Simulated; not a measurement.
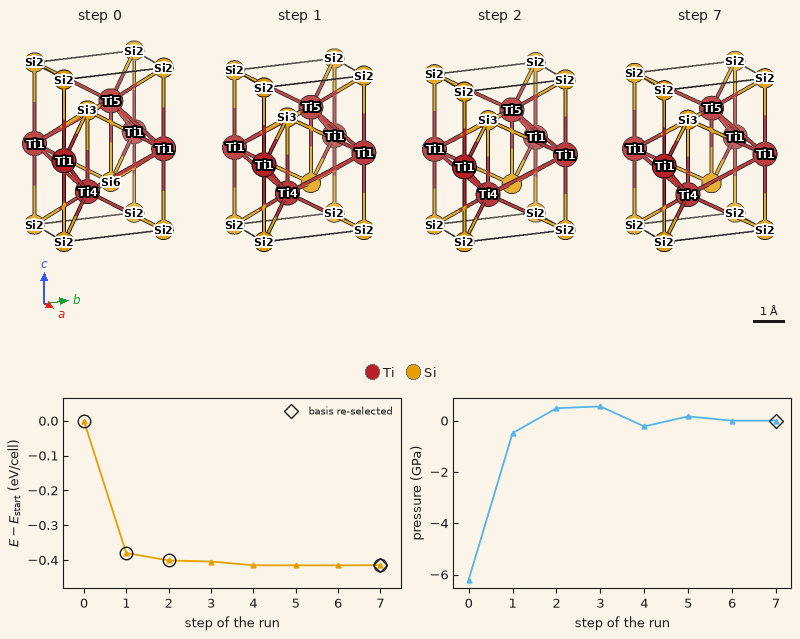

Frames of a relaxation of crystalline TiSi (set up in P-3m1), marked on the history of the run. The picture is a ball-and-stick view of the cell of the calculation, reduced to other axes, seen slightly off an axis. Lengths and directions refer to the drawn axes.

Case: 3 of 6 Ti sites taken by Si, cell and atoms relaxed.

Level of theory: DFT PBE, scalar-relativistic, plane waves, PAW.

The input:
```yaml
crystal:
  lattice:
    - [2.2514560386, -3.8996362499, 0.0]
    - [-4.5029120772, 0.0, 0.0]
    - [0.0, 0.0, -5.4410906247]
  atoms:
    - { symbol: Ti, position: [0.0, 1.0, 0.5] }
    - { symbol: Si, position: [0.0, 1.0, 0.0] }
    - { symbol: Si, position: [0.3333333333, 0.6666666667, 0.25] }
    - { symbol: Ti, position: [0.3333333333, 0.6666666667, 0.75] }
    - { symbol: Ti, position: [0.6666666667, 0.3333333333, 0.25] }
    - { symbol: Si, position: [0.6666666667, 0.3333333333, 0.75] }
basis:
  ecutwfc: 420
kpoints:
  mp_grid: { grid: [12, 12, 8] }
hamiltonian:
  xc: pbe
scf:
  occupations: { method: gaussian, width: 0.1 }
output:
  forces: true
  stress: true
  eigenvalues: true
relax:
  adjacent_minimum: "off"
  f_tol: 0.015
  max_steps: 60
  cell: { stress_tol: 0.15 }
```

Launched with:
```bash
dft run input.yaml --threads 1 --pin off --max-ram 2560MiB --backend cpu --events-out ev --progress --plain --runs-dir out
```

Question: What happens along the run?

Answer: Over 6 accepted moves (7 points after the start) the energy falls by 0.415 eV per cell of the calculation. Largest force component: 0.44 eV/Å at the start, 0.00036 eV/Å at the end. The pressure goes from −6.20 to 0.00 GPa. At 1 point the geometry stayed and the basis and grid were re-selected for the new cell (energy shift of 0.6 meV per cell of the calculation at most each time). The largest moves relative to the cell, 0.046 Å, are those of Si3 and Si6. Si6 goes along +c. By element the largest moves are Si 0.046 Å, Ti 0.013 Å. The drawn cell changes as follows: a = b 4.503 → 4.547 Å (+1.0 %), c 5.441 → 5.089 Å (−6.5 %); the volume changes by −4.6 %. Among the contacts that change: Si3–Ti4 2.721 → 2.511 Å, Ti1–Si2 2.721 → 2.544 Å, Si3–Ti4 (another image) 2.721 → 2.578 Å, Ti1–Si3 2.934 → 2.897 Å. The space group stays P-3m1 (No. 164). Energy changes below include the shifts from bases selected anew. From step 0 to 1: Si atoms move most (0.03 Å), volume −4.7 %, energy −0.380 eV per cell of the calculation. From step 1 to 2: energy −21.1 meV per cell of the calculation. From step 2 to 7: Ti atoms move most (0.02 Å), energy −13.6 meV per cell of the calculation.

```tsv
step	E − E(0), meV/atom	largest force component, eV/Å	pressure, GPa	volume, Å³/atom	note
0	0.00	0.4416	-6.20	15.924	
1	-63.30	0.0828	-0.48	15.179	
2	-66.82	0.1153	0.49	15.177	
3	-67.36	0.1402	0.56	15.135	
4	-69.16	0.0011	-0.22	15.211	
5	-69.18	0.0054	0.17	15.162	
6	-69.19	0.0003	0.00	15.184	
7	-69.09	0.0004	0.00	15.184	same geometry, new basis
```

Time and hardware: the PBE cell relaxation behind this (6 atoms in its input) needed 86 s (wall time) on one thread of Intel Xeon 6975P-C (Granite Rapids), with a peak memory of 0.6 GiB. The host was shared, so the time is rough. The program was a development build.
